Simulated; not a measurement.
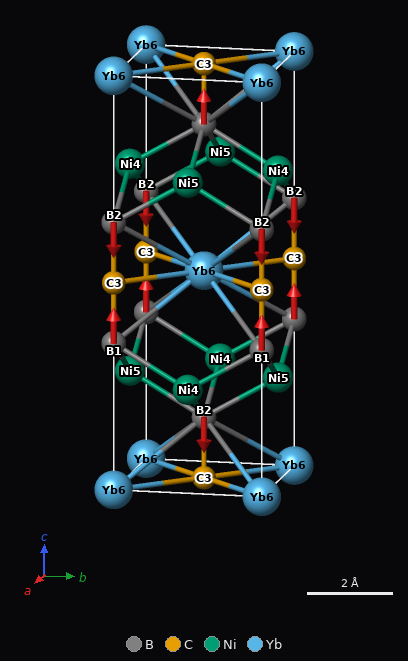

A relaxation of a crystal of YbNi$_{2}$B$_{2}$C (set up in I4/mmm). The starting structure is drawn; red arrows show the displacements (the part carried along by the change of the cell is left out), 30 times their true length.

The picture is a ball-and-stick view of the conventional cell (2 times the calculation's cell), seen slightly off an axis. Lengths and directions refer to the drawn axes.

Computed with DFT r2SCAN, scalar-relativistic, plane waves, PAW.

The input:
```yaml
crystal:
  lattice:
    - [-1.79864998, 1.79864998, 5.02586446]
    - [1.79864998, -1.79864998, 5.02586446]
    - [1.79864998, 1.79864998, -5.02586446]
  atoms:
    - { symbol: B, position: [0.353978, 0.353978, 0.0] }
    - { symbol: B, position: [0.646022, 0.646022, 0.0] }
    - { symbol: C, position: [0.5, 0.5, 0.0] }
    - { symbol: Ni, position: [0.75, 0.25, 0.5] }
    - { symbol: Ni, position: [0.25, 0.75, 0.5] }
    - { symbol: Yb, position: [0.0, 0.0, 0.0] }
basis:
  ecutwfc: 500
kpoints:
  mp_grid: { grid: [12, 12, 12] }
hamiltonian:
  xc: r2scan
scf:
  occupations: { method: gaussian, width: 0.05 }
output:
  forces: true
  stress: true
  eigenvalues: true
relax:
  adjacent_minimum: "off"
  f_tol: 0.005
  max_steps: 80
  cell: { stress_tol: 0.05 }
```

Command:
```bash
dft run input.yaml --threads 8 --pin off --max-ram 14336MiB --backend cpu --events-out ev --progress --plain --runs-dir out
```

Which element moves most?

Answer. Boron: up to 0.029 Å, against 0.000 Å for nickel.

What happened in the run?

Answer. The largest moves relative to the cell, 0.029 Å, are those of B1 and B2. B2 goes along −c. Ni and C and Yb stay in place. The volume changes by −2.7 %, with a = b 3.597 → 3.498 Å (−2.8 %), c 10.052 → 10.340 Å (+2.9 %). Some distances before and after: Yb6–Yb6 3.597 → 3.498 Å, C3–Yb6 2.544 → 2.474 Å, Ni4–Ni5 2.544 → 2.474 Å, B1–Yb6 2.937 → 2.883 Å. Among the angles between lasting bonds that change: B1–Ni5–B1 119.7° → 115.5°. The space group stays I4/mmm (No. 139). Over 5 accepted moves (6 points after the start) the energy falls by 82.3 meV per cell of the calculation. Largest force component: 0.31 eV/Å at the start, 0.00079 eV/Å at the end. The pressure goes from −3.87 to −0.02 GPa. At 1 point the geometry stayed and the basis and grid were re-selected for the new cell (energy shift of 0.7 meV per cell of the calculation at most each time).

Limits of the set-up: an element that often carries a moment was run without spin polarisation; 4f states are treated without a Hubbard U.

Run time: the r2SCAN cell relaxation behind this (6 atoms in its input) took 67 s (wall time) on 8 threads of Arm Neoverse V2, with a peak memory of 0.95 GiB. The host was shared with other jobs. The program was a development build.
